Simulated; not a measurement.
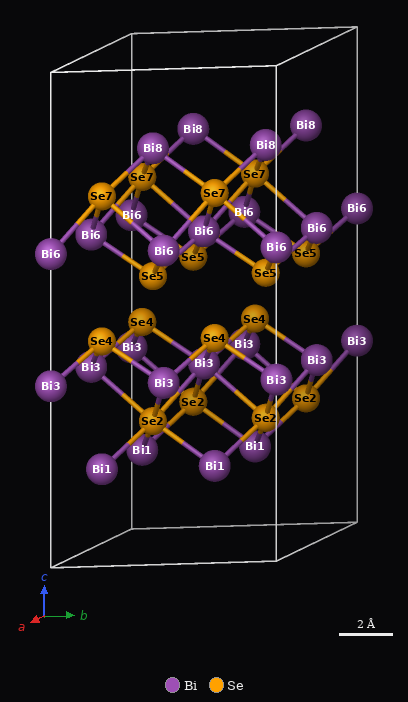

Figure 1. The structure (ball-and-stick view of the 2 × 2 repeat of the cell, with the vacuum cut short, seen slightly off an axis; atoms are numbered from 1 in the order of the input). An atom can appear more than once, as a periodic image.

**Run report: BiSe, band-structure calculation (part 1 of 2)**

- system: BiSe (slab, 8 atoms in the cell)
- method: DFT PBE+D3(BJ), spin-orbit coupling, plane waves, PAW

The structure derives from an entry of the Crystallography Open Database. It belongs to a series of runs on one base structure; here: bands of the relaxed slab with spin-orbit coupling. Figures and captions count atoms from 1; the log counts them from 0 in places.

Log:
```
scf.n_extra_bands = 44 over 124 filled bands (N_el = 124.0): the run solves 168 bands
Engine: dft, aarch64-unknown-linux-gnu
Pseudopotentials: kind: paw_fr
Pseudopotential: Bi, paw_fr, valence charge 15, recommended cutoff 420 eV (normal), Bi.paw#standard-fr
Pseudopotential: Se, paw_fr, valence charge 16, recommended cutoff 420 eV (normal), Se.paw#standard-fr
Functional definition: PBE
  parameter kappa = 0.804
  parameter beta = 0.06672455060314922
  exchange = pbe_x(kappa = kappa, mu = beta*pi^2/3)
  correlation = pbe_c(beta = beta)
non-collinear run that drives no moment, with spin-orbit: no starting moment large enough to seed its density (crystal.atoms[].spin), no starting occupations that ask for one, no magnetisation constraint and no magnetic field, so the semilocal B_xc is pinned to zero
Crystal: 8 atoms, lattice volume = 440.808 Å³
Basis set: ecut = 420 eV, 8605 PW (Γ), exchange–correlation on 60×60×384 points (8 copies of the dense FFT grid, shifted against one another)
Bands: 168, of which v1, the nominal top of the filled ones, is band 124 counted from 1 (123 counted from 0)
Symmetry: 6 space group operations + 6 with time reversal
k-points: 12 of 81 (time reversal used)
Projection manifold: j_resolved (fully-relativistic pseudo-atomic orbitals)
Non-local potential: Bi, projectors of the file, l = 0: 2, l = 1: 4, l = 2: 4, l = 3: 4
Non-local potential: Se, projectors of the file, l = 0: 2, l = 1: 4, l = 2: 6, l = 3: 2
PAW form: soft (Blöchl's): semilocal exchange-correlation on the pseudo side does not see the compensation charge
PAW one-centre angular grid: Bi, 590 points (default); XC on 96 Gauss nodes
PAW one-centre angular grid: Se, 590 points (default); XC on 96 Gauss nodes
Initial density: superposition of atomic densities (neutral atoms: chi_scale 0, normalization atom)
Initial wavefunctions: pseudopotential atomic-orbital guess
Functional: x = pbe(κ = 0.804, μ = 0.2195149727645171), c = pbe(β = 0.06672455060314922)
SCF iter   1: F=—  HF=-71634.505029 eV  |F-HF|=—  |Δ(HF+E_count)|=         —  Δρ=1.68e-2  dr2=5.52e0  dr2_m=0.00e0 (ungated)  ethr=3.10e-3  |M|=0.00e0 ∫|m|=0.00e0 μB  |m|>n=0.0e0 m-floor=0.0e0 τ_xc=0.0e0  β_m=1.00  p=0.000 e·Å  D=2.18e-11 V/Å  ΔV_dip=-0.00 eV  dr2_dipole=1.15e-5  V_vac-E_F(+/−)=4.68/4.68 eV  ⟨swp⟩=8.1  Hψ=9477  notcnv=0  defer=217
efield: sawtooth ramp at fractional position 0.9800 (placed from the atoms, in the widest stretch of the axis that holds none; the zero of the levels goes with the place), width 0.0400; the density the first Hamiltonian is built on has a dipole p = 0.000 e·Å; the dipole correction subtracts the counter field D = 2.18e-11 V/Å, which shifts the + side's vacuum level by -0.00 eV against the − side's; the planar-averaged density in the ramp window peaks in size at 5.4e-6 e/Å³
preconditioner: auto → LDOS  [metal: Δε(μ)=0.017 eV  Ē_g=10.744 eV  σ=0.100 eV  W_gap=0.10  n_scr=96 (ndim 8)  ℏωp=11.7 eV  f_vac=0.436  D(μ)=4.25/eV (n_scr^D=10)  β→1.0]
spin=Noncollinear: LDOS preconditioning applied to the charge; magnetization (m_x, m_y, m_z) channels mix plain (no charge-response kernel on spin).
SCF iter   2: F=—  HF=-71633.744104 eV  |F-HF|=—  |Δ(HF+E_count)|=   7.61e-1  Δρ=4.68e-3  dr2=2.96e-1  dr2_m=0.00e0 (ungated)  ethr=3.10e-3  |M|=0.00e0 ∫|m|=0.00e0 μB  |m|>n=0.0e0 m-floor=0.0e0 τ_xc=0.0e0  β_m=0.95  p=0.001 e·Å  D=3.01e-4 V/Å  ΔV_dip=-0.01 eV  dr2_dipole=1.16e-8  V_vac-E_F(+/−)=3.76/3.77 eV  ⟨swp⟩=2.4  Hψ=2676  notcnv=0  defer=422
SCF iter   3: F=—  HF=-71633.718684 eV  |F-HF|=—  |Δ(HF+E_count)|=   2.54e-2  Δρ=2.24e-3  dr2=9.88e-2  dr2_m=0.00e0 (ungated)  ethr=2.39e-4  |M|=0.00e0 ∫|m|=0.00e0 μB  |m|>n=0.0e0 m-floor=0.0e0 τ_xc=0.0e0  β_m=0.82  p=0.000 e·Å  D=7.13e-5 V/Å  ΔV_dip=-0.00 eV  dr2_dipole=6.64e-7  V_vac-E_F(+/−)=3.74/3.74 eV  ⟨swp⟩=2.0  Hψ=3092  notcnv=0  defer=422
SCF iter   4: F=—  HF=-71633.703560 eV  |F-HF|=—  |Δ(HF+E_count)|=   1.51e-2  Δρ=6.27e-4  dr2=7.06e-3  dr2_m=0.00e0 (ungated)  ethr=7.97e-5  |M|=0.00e0 ∫|m|=0.00e0 μB  |m|>n=0.0e0 m-floor=0.0e0 τ_xc=0.0e0  β_m=0.81  p=0.000 e·Å  D=1.91e-5 V/Å  ΔV_dip=-0.00 eV  dr2_dipole=3.31e-8  V_vac-E_F(+/−)=3.68/3.68 eV  ⟨swp⟩=2.6  Hψ=2666  notcnv=0  defer=418
SCF iter   5: F=—  HF=-71633.702959 eV  |F-HF|=—  |Δ(HF+E_count)|=   6.01e-4  Δρ=1.76e-4  dr2=6.52e-4  dr2_m=0.00e0 (ungated)  ethr=5.70e-6  |M|=0.00e0 ∫|m|=0.00e0 μB  |m|>n=0.0e0 m-floor=0.0e0 τ_xc=0.0e0  β_m=0.78  p=0.000 e·Å  D=7.17e-6 V/Å  ΔV_dip=-0.00 eV  dr2_dipole=5.19e-9  V_vac-E_F(+/−)=3.65/3.66 eV  ⟨swp⟩=2.0  Hψ=1926  notcnv=0  defer=418
SCF iter   6: F=—  HF=-71633.702937 eV  |F-HF|=—  |Δ(HF+E_count)|=   2.26e-5  Δρ=5.00e-5  dr2=3.38e-5  dr2_m=0.00e0 (ungated)  ethr=5.26e-7  |M|=0.00e0 ∫|m|=0.00e0 μB  |m|>n=0.0e0 m-floor=0.0e0 τ_xc=0.0e0  β_m=0.72  p=0.000 e·Å  D=2.79e-6 V/Å  ΔV_dip=-0.00 eV  dr2_dipole=1.30e-9  V_vac-E_F(+/−)=3.65/3.65 eV  ⟨swp⟩=2.0  Hψ=1988  notcnv=0  defer=418
SCF iter   7: F=—  HF=-71633.703240 eV  |F-HF|=—  |Δ(HF+E_count)|=   3.03e-4  Δρ=1.17e-5  dr2=1.74e-6  dr2_m=0.00e0 (ungated)  ethr=2.73e-8  |M|=0.00e0 ∫|m|=0.00e0 μB  |m|>n=0.0e0 m-floor=0.0e0 τ_xc=0.0e0  β_m=0.80  p=0.000 e·Å  D=6.86e-7 V/Å  ΔV_dip=-0.00 eV  dr2_dipole=2.09e-10  V_vac-E_F(+/−)=3.65/3.65 eV  ⟨swp⟩=2.0  Hψ=3006  notcnv=0  defer=418
SCF iter   8: F=—  HF=-71633.703240 eV  |F-HF|=—  |Δ(HF+E_count)|=   6.80e-7  Δρ=3.60e-6  dr2=1.14e-7  dr2_m=0.00e0 (ungated)  ethr=1.40e-9  |M|=0.00e0 ∫|m|=0.00e0 μB  |m|>n=0.0e0 m-floor=0.0e0 τ_xc=0.0e0  β_m=0.77  p=0.000 e·Å  D=1.12e-7 V/Å  ΔV_dip=-0.00 eV  dr2_dipole=1.71e-11  V_vac-E_F(+/−)=3.65/3.65 eV  ⟨swp⟩=2.5  Hψ=2696  notcnv=0  defer=418
SCF iter   9: F=-71633.703240 eV  HF=-71633.703240 eV  |F-HF|=3.68e-9  |Δ(HF+E_count)|=   3.78e-8  Δρ=1.19e-6  dr2=8.87e-9  dr2_m=0.00e0 (ungated)  ethr=8.06e-11  |M|=0.00e0 ∫|m|=0.00e0 μB  |m|>n=0.0e0 m-floor=0.0e0 τ_xc=0.0e0  p=-0.000 e·Å  D=-9.06e-9 V/Å  ΔV_dip=0.00 eV  dr2_dipole=5.06e-13  V_vac-E_F(+/−)=3.65/3.65 eV  ⟨swp⟩=20.0  Hψ=17696  notcnv=0
SCF 1 converged in 9 iterations: F = -71633.703240 eV  dr2 = 8.87e-9
  greatest PAW one-centre occupation: 0.999 electrons in one spin orbital (limit 2), on the Se atom at site 4 (counted from 0), in its partial waves of l = 2
```

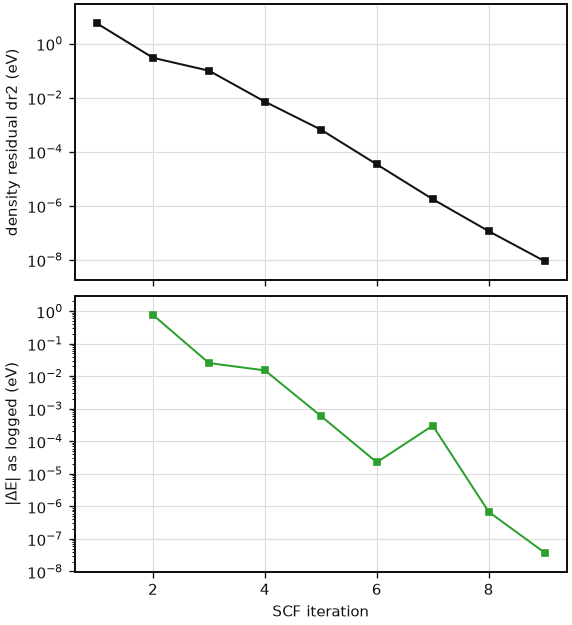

Figure 2. Convergence of the self-consistent field: density residual dr2 and size of the energy change against the SCF iteration. The residual falls at every step.

```
NSCF: frozen V_eff on 37 k-points
efield: sawtooth ramp at fractional position 0.9800 (kept from the solve that this one continues, or follows in the run), width 0.0400; the density the first Hamiltonian is built on has a dipole p = -0.000 e·Å; the dipole correction subtracts the counter field D = -9.06e-9 V/Å, which shifts the + side's vacuum level by +0.00 eV against the − side's; the planar-averaged density in the ramp window peaks in size at 5.6e-6 e/Å³
WARN: The output density's exchange-correlation potential varies sharply where the density is thin. Do not read a vacuum level from v_tot or v_xc, or from such a field of the output density. On a cell that repeats whose density bears no net charge and no dipole along the vacuum's axis use v_es (v_loc + v_h of the components); under efield.dipole_correction with no amplitude use v_es + v_field, which holds any external_charges[].barrier, or the levels of the report's work_function block, which leave it out; under a non-zero efield.amplitude the vacuum is tilted and has no level; on a cell that repeats and bears such a dipole with no correction it is tilted too, and efield.dipole_correction with no amplitude gives each side of its ramp a level where efield: is served; in a cell that repeats whose density bears a net charge (total_charge, or a fill off its count) it is curved and has none; of a slab under crystal.periodic whose density bears no net charge use v_es, which has a level on each side, short of where the two are joined; of another it falls or rises all the way out and has none; of a slab beside external_charges read slab_vacuum_level instead, which it has where they leave it neutral. The grid or the basis barely resolves most such structure, and the values can differ between equally converged runs; as a rule a tighter scf.convergence.dr2_threshold does not remove it. Where the density itself ripples (under the LDA too) a higher basis.ecutwfc lessens it. The files hold the spikes' plane waves up to the density's cutoff. Files: v_tot_of_output_density and the like, and their columns of v_z.tsv (output.write_potential); v_xc_of_output_density and the like, and their columns of v_comp_z.tsv (output.write_potential_components). Measured: with its Gaussian average of σ = 0.25 Å subtracted twice, the exchange-correlation potential is over 0.1 eV at 1446 of the grid points where the equally averaged density (valence and model cores) is under 1e-3 e/Å³, and 1.53 eV at the most among them, at an averaged density of 7.3e-8 e/Å³. See output.write_potential in the manual, Limitations
SCF converged after 9 iterations
Magnetization: |M| = 0.0000 μB,  M = (+0.0000, +0.0000, +0.0000) μB
Absolute magnetization: 0.0000 μB (∫|m|)
  site 0: m = (+0.0000, +0.0000, +0.0000) μB, |m| = 0.0000 μB  (R = 1.21 Å)
  site 1: m = (+0.0000, +0.0000, +0.0000) μB, |m| = 0.0000 μB  (R = 1.21 Å)
  site 2: m = (+0.0000, +0.0000, +0.0000) μB, |m| = 0.0000 μB  (R = 1.19 Å)
  site 3: m = (+0.0000, +0.0000, +0.0000) μB, |m| = 0.0000 μB  (R = 1.19 Å)
  site 4: m = (+0.0000, +0.0000, +0.0000) μB, |m| = 0.0000 μB  (R = 1.19 Å)
  site 5: m = (+0.0000, +0.0000, +0.0000) μB, |m| = 0.0000 μB  (R = 1.19 Å)
  site 6: m = (+0.0000, +0.0000, +0.0000) μB, |m| = 0.0000 μB  (R = 1.21 Å)
  site 7: m = (+0.0000, +0.0000, +0.0000) μB, |m| = 0.0000 μB  (R = 1.21 Å)
Free energy (F): -71633.703240 eV
Harris-Foulkes:  -71633.703240 eV  (|F-HF|=3.68e-9)
Internal energy: -71633.679281 eV  (E = F + TS)
E sigma→0 (E₀):  -71633.691261 eV
Entropy (-TS):   -0.023959 eV (-2.995 meV/atom)
Fermi energy:    3.492390 eV
Dipole field:    D = 0.000001 V/Å  (p = 0.000002 e·Å, saw-weighted, corrected)
Work function:   Φ+ = 3.6486 eV   Φ− = 3.6486 eV
Levels:          The Fermi level and band energies are counted from a zero that moves with the ramp; work functions are not
--- Per-component energies (eV) ---
  E_band       = -2678.983141
  E_kinetic    = 1685.366693
  E_local      = -110261.557881  (includes V_loc(G=0)·N_el)
  E_nonlocal   = -132.874996
  E_hartree    = 53638.290467
  E_xc         = -1023.026623
  E_vxc        = -969.330915  (∫ρ·V_xc dr)
  E_paw        = -50470.882982  (= ΣΔE_a)
  E_vpaw       = -277.169587  (= ΣTr[D̂ρ^β])
  E_aug_tail   = -0.003813  (compensation charges beyond the density's cutoff)
  E_efield     = 0.000000  (sawtooth field / dipole correction)
  E_vefield    = 0.000000  (∫n·V_field dr)
  E_ewald      = 34933.796879
  E_disp       = -2.787025  (pairwise vdW)
  E_smearing   = -0.023959  (= −TS)
  E_closure    = 0.000000  (closes the sum)
  Σ components = -71633.703240   (vs F -71633.703240, Δ=0.00e0)
--- Forces (eV/Å), atoms counted from 1 ---
  atom   1  Bi     0.00000000     0.00000000    -0.23321761
  atom   2  Se    -0.00000000     0.00000000     0.09093182
  atom   3  Bi     0.00000000    -0.00000000     0.00793280
  atom   4  Se    -0.00000000    -0.00000000     0.14673918
  atom   5  Se     0.00000000     0.00000000    -0.14673861
  atom   6  Bi    -0.00000000     0.00000000    -0.00793178
  atom   7  Se     0.00000000    -0.00000000    -0.09093310
  atom   8  Bi     0.00000000     0.00000000     0.23321768
  max |Σ_I F_I| component: 3.85e-7 eV/Å
--- Band table (eV; the first three rows and the last of 12) ---
  k-point 0: bands = ["-45.2470", "-45.2470", "-45.2470", "-45.2470", "-45.2296", "-45.2296", "-45.2296", "-45.2296", "-44.9696", "-44.9696", "-44.9692", "-44.9692", "-44.9352", "-44.9352", "-44.9346", "-44.9346", "-44.3570", "-44.3570", "-44.3570", "-44.3570", "-44.3425", "-44.3425", "-44.3425", "-44.3425", "-44.3343", "-44.3343", "-44.3343", "-44.3343", "-44.0830", "-44.0830", "-44.0828", "-44.0828", "-44.0540", "-44.0540", "-44.0527", "-44.0527", "-44.0385", "-44.0385", "-44.0383", "-44.0383",
      "-21.3341", "-21.3341", "-21.3341", "-21.3341", "-21.3276", "-21.3276", "-21.3275", "-21.3275", "-21.0795", "-21.0795", "-21.0795", "-21.0795", "-21.0419", "-21.0419", "-21.0419", "-21.0419", "-18.3568", "-18.3568", "-18.3567", "-18.3567", "-18.3441", "-18.3441", "-18.3439", "-18.3439", "-18.3409", "-18.3409", "-18.3404", "-18.3404", "-18.1055", "-18.1055", "-18.1055", "-18.1055", "-18.0682", "-18.0682", "-18.0682", "-18.0682", "-18.0537", "-18.0537", "-18.0537", "-18.0537",
      "-11.1925", "-11.1925", "-11.0126", "-11.0126", "-10.4247", "-10.4247", "-9.9218", "-9.9218", "-6.9365", "-6.9365", "-6.7525", "-6.7525", "-5.6791", "-5.6791", "-5.4074", "-5.4074", "0.1223", "0.1223", "0.1802", "0.1802", "0.5677", "0.5677", "0.7990", "0.7990", "0.8635", "0.8635", "0.8914", "0.8914", "0.9063", "0.9063", "1.0626", "1.0626", "1.2527", "1.2527", "1.2690", "1.2690", "1.5275", "1.5275", "1.9254", "1.9254",
      "2.0465", "2.0465", "2.9447", "2.9447", "3.3831", "3.3831", "3.7760", "3.7760", "3.8617", "3.8617", "3.9742", "3.9742", "4.5916", "4.5916", "4.8449", "4.8449", "5.1708", "5.1708", "5.4529", "5.4529", "6.0513", "6.0513", "6.3803", "6.3803", "6.7010", "6.7010", "6.9198", "6.9198", "7.8904", "7.8904", "8.8005", "8.8005", "9.3606", "9.3606", "9.3917", "9.3917", "9.4996", "9.4996", "9.5426", "9.5426",
      "9.5582", "9.5582", "9.8956", "9.8956", "9.9484", "9.9484", "10.0602", "10.0602"]
```

Run time: a run of the PBE+D3(BJ) single point with spin-orbit coupling behind this (8 atoms in its input) took 10 min of wall time on 4 threads of Arm Neoverse V1, with a peak memory of 5.5 GiB. Launch command: `dft run input.yaml --threads 4 --pin off --max-ram 9216MiB --backend cpu --events-out ev --progress --plain --runs-dir out`. The host was shared, so the time is rough. The program was a development build.
